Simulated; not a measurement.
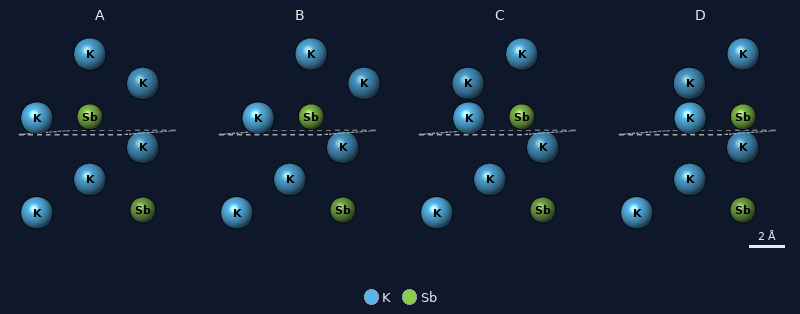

A scan of crystalline K₃Sb (P6_3/mmc) along one coordinate. The picture is a spheres-only view of the layers on both sides of the dashed plane, seen from the side, nearly along that plane.

The calculation used DFT PBE, scalar-relativistic, plane waves, PAW. (plane-wave cutoff 420 eV; k-point mesh 6 × 6 × 3; occupations gaussian; smearing width 0.03 eV; no spin polarisation). Energies (free energies at the smearing named) are counted from the relaxed crystal.

Q: Which coordinate changes from frame to frame?

A: The crystal above a cut along the (0 0 1) plane of the conventional cell (between a plane of K below and one of K/Sb above, 1.84 Å apart) is slid rigidly by fractions of an in-plane lattice vector 6.12 Å long (a generalised stacking fault). In the frames the slip is 0.00 (A), 0.20 (B), 0.30 (C), 0.50 (D). One cut stands in each cell, which starts 10.9 Å high; nothing is relaxed, and the dashed outline marks the cut. Their energies are 0 mJ/m², 227 mJ/m², 597 mJ/m², 1308 mJ/m².

Timing: 6 of the runs behind this (PBE single point; inputs of 8 atoms) took 9.1 to 51 s of wall time each (median 36 s), on 2 threads of Arm Neoverse V2. Launch command: `dft run input.yaml --threads 2 --pin off --max-ram 5120MiB --backend cpu --events-out ev --progress --plain --runs-dir out`. The hosts were shared, and the program was a development build.
